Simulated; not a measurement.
# Co: what the fields show

Input file:

```
crystal:
  lattice:
    - [-2.4922474725, 0.0, 0.0]
    - [0.0, 0.0, -4.0333870802]
    - [0.0, -4.3166992474, 0.0]
  atoms:
    - { symbol: Co, position: [0.5, 0.75, 0.1666666667], spin: 1.84 }
    - { symbol: Co, position: [0.0, 0.75, 0.6666666667], spin: 1.84 }
    - { symbol: Co, position: [0.0, 0.25, 0.3333333333], spin: 1.84 }
    - { symbol: Co, position: [0.5, 0.25, 0.8333333333], spin: 1.84 }
basis:
  ecutwfc: 420
kpoints:
  mp_grid: { grid: [14, 8, 8] }
hamiltonian:
  xc: pbe
scf:
  occupations: { method: gaussian, width: 0.15 }
output:
  forces: true
  stress: true
  eigenvalues: true
  populations: true
  write_density: true
  write_potential: true
  elf: true
  volumetric_format: npy
magnetization:
  spin_polarized: true
```

Command:

```sh
dft run input.yaml --threads 2 --pin off --max-ram 5120MiB --backend cpu --events-out ev --progress --plain --runs-dir out
```

Space group P6₃/mmc; spin-polarised.

Computed with an electronic-structure code, DFT PBE, scalar-relativistic, plane waves, PAW.

Core electrons are frozen (PAW), and the valence fields are smoothed inside the atomic spheres.

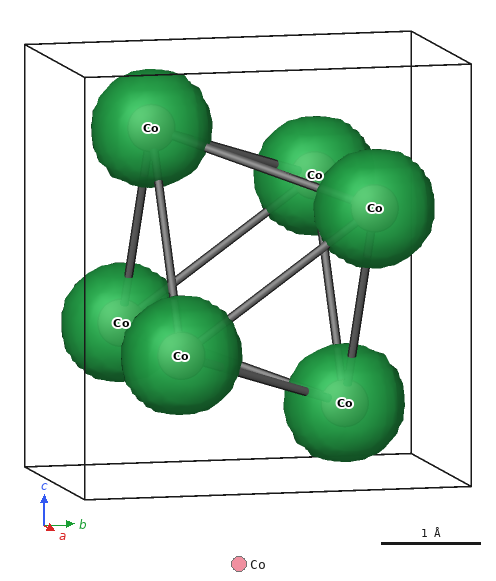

Figure 1. Isosurface of the spin density at +0.4 e/Å³ (green), seen slightly off an axis. Sticks mark near contacts.

Describe the spin distribution.

Answer. The largest spin moments sit on Co: +1.7 μB (×4) in one cell of 4 atoms: parallel main moments (a ferromagnetic arrangement) in this solution. The cell of the calculation (4 atoms) carries 6.4 μB of net spin moment.

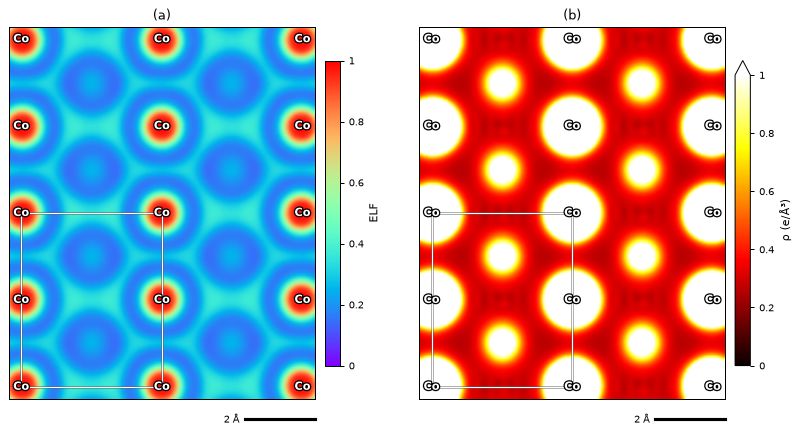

Figure 2. (a) electron localisation function; (b) valence charge density (pseudo) on the (101) plane of the calculation cell.

What do the fields say about this system?

Answer. The section cuts through Co sites.
Atoms just off the plane (Co, 0.7 Å away) can leave unmarked features too.
Co–Co (2.49 Å): ρ is about 0.34 e/Å³ halfway; the ELF is about 0.25 at the midpoint; no localised pair shows between them.
Between the atoms the lowest density in this plane is 0.26 e/Å³.
The features right at Co lie inside the PAW spheres, where the map follows smoothed inner orbitals and isn't to be read closely.

Does the calculation make it a metal, or give it a gap?

Answer. It is gapless in this calculation (a metal or semimetal).

The PBE single point behind this (4 atoms in its input) took 19 s on 2 threads of Intel Xeon 6975P-C (Granite Rapids), with a peak memory of 0.89 GiB. The host was shared with other jobs. The program was a development build.
